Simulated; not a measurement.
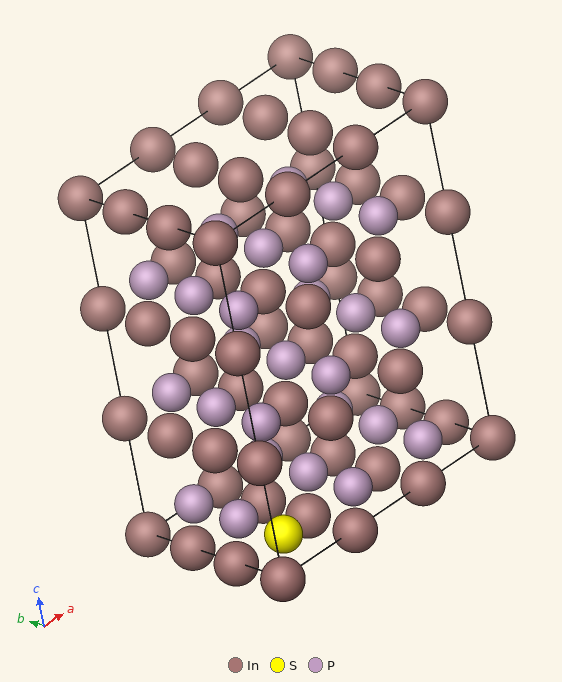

View slightly off an axis, drawn as a spheres-only model. The edges of the simulation cell are marked. Cell: a = 12.449 Å, b = 12.449 Å, c = 12.449 Å, α = 60.00°, β = 60.00°, γ = 60.00°.

- Chemical formula In$_{27}$P$_{26}$S.
- Space group: F-43m (No. 216). Lattice: face-centred cubic.
- The cell comprises 1 formula unit: 27 In, 26 P, 1 S.
- S is surrounded by four In in a tetrahedral arrangement at about 2.6 Å. About every P there are four In in a tetrahedral arrangement at about 2.5 Å.

The cell started as a structure as deposited in the Crystallography Open Database, repeated into a supercell with a point defect put in. The atoms were relaxed in a fixed cell with DFT, PBE, plane-wave PAW, scalar-relativistic, frozen cores.

Timing: the run behind this (54 atoms in its input) took 3.2 min of wall time on 4 threads of Intel Xeon Platinum 8375C (Ice Lake), with a peak memory of 6.5 GiB. The host was shared with other jobs. The program was a development build.
